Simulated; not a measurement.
Input of the run:

```
crystal:
  lattice:
    - [3.27514803, 0.0, 0.0]
    - [0.0, 4.52225788, 0.0]
    - [-2.74210754, 0.0, 4.54385466]
  atoms:
    - { symbol: Cu, position: [0.0, 0.0, 0.0], spin: 1.0 }
    - { symbol: Cu, position: [0.0, 0.5, 0.5], spin: -1.0 }
    - { symbol: F, position: [0.2558, 0.2968, 0.2951] }
    - { symbol: F, position: [0.7442, 0.7968, 0.2049] }
    - { symbol: F, position: [0.7442, 0.7032, 0.7049] }
    - { symbol: F, position: [0.2558, 0.2032, 0.7951] }
kpoints:
  mp_grid: { grid: [6, 4, 4], shift: [0, 0, 0] }
  band_path:
    path:
      - [0.0, 0.0, 0.0]
      - [0.0, 0.5, 0.0]
      - [0.0, 0.5, 0.5]
      - [0.0, 0.0, 0.5]
      - [0.0, 0.0, 0.0]
      - [-0.5, 0.0, 0.5]
      - [-0.5, 0.5, 0.5]
      - [0.0, 0.5, 0.0]
      - [-0.5, 0.5, 0.0]
      - [-0.5, 0.0, 0.0]
      - [0.0, 0.0, 0.0]
    npoints: 6
magnetization:
  spin_polarized: true
scf:
  occupations: { method: fermi_dirac }
  lower_state_search: "off"
  max_iter: 200
hamiltonian:
  pseudopotentials: { kind: paw }
  xc: pbe
  hubbard:
    projectors: all-electron-ortho-atomic
    sites: [{ species: Cu, l: d, u_eff: 3.51 }]
basis:
  ecutwfc: 420
  fft_grid_basis: typed
output:
  forces: true
  stress: true
  eigenvalues: true
  bader: true
  populations: true
  elf: true
  write_potential: true
  volumetric_format: npy
  dos:
    e_range: [-12, 8]
    de: 0.05
    projected: { site_lists: { Cu: [Cu], F: [F] } }
checkpoint:
  read: saved_state
```

How will the Cu d shell be filled?

Counting eigenvalues over 0.6 as filled, Cu (atom A) has 9 filled d states (d⁹), 5 up and 4 down; the eigenvalues sum to 9.2; Cu (atom B) has 9 filled d states (d⁹), 4 up and 5 down; the eigenvalues sum to 9.2. The small eigenvalues come from mixing with neighbours' orbitals.

The cell is at 9 GPa in this functional.

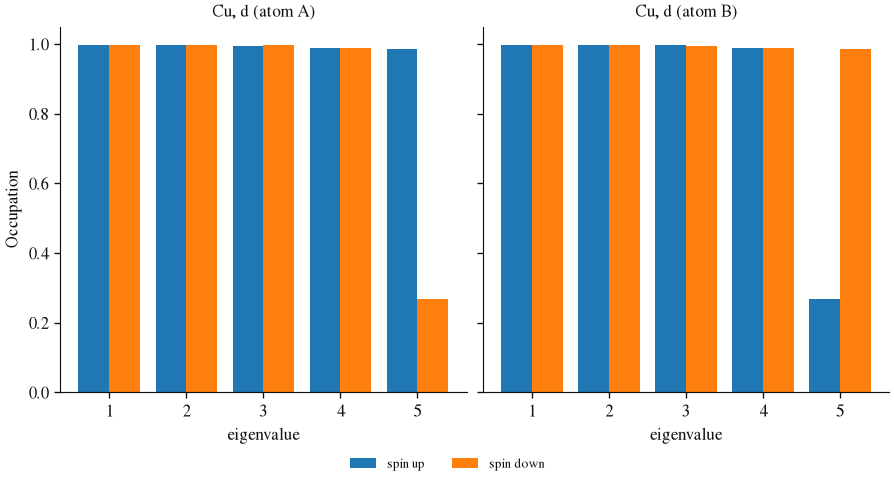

Eigenvalues of the local occupation matrix of the d shell, one panel for each unlike atom (Löwdin-orthogonalised atomic projectors).

Simulated data, not a measurement (program: the program).

The run behind this (6 atoms in its input) needed 60 s on one thread (processor not recorded). The program was a development build.
